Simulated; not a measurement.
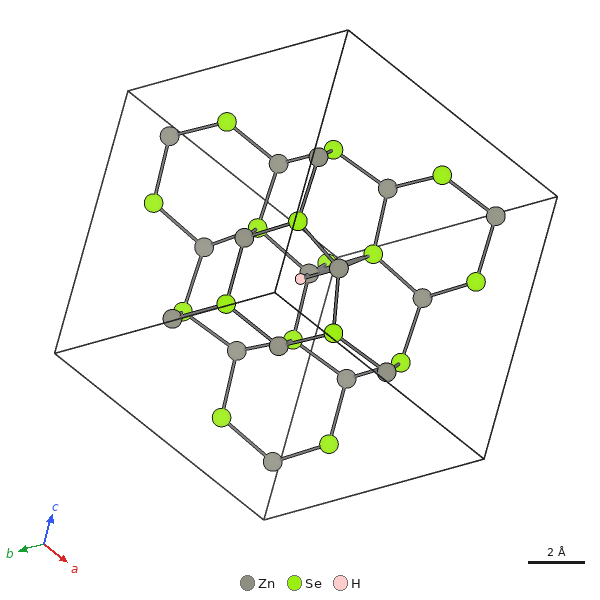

Drawn in the ball-and-stick manner and seen from a general direction. Atoms at the boundary of the supercell (the box) are drawn once for each face, edge or corner they touch. The host is ZnSe, in a cell of 32 sites, and the cell carries a charge of -1.

Spot the defect.

Answer. An interstitial hydrogen atom. It is bonded to two Zn in a bent arrangement at about 1.7 Å.

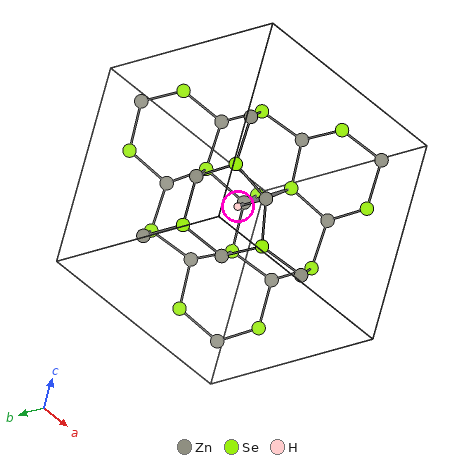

The same cell with a ring at the defect's site.

The atoms were relaxed in the host's cell with DFT PBE, scalar-relativistic, plane waves, PAW.

Run time: the PBE relaxation behind this took 6.8 min of wall time on 4 threads of Intel Xeon 6975P-C (Granite Rapids). Shared machine; development build.
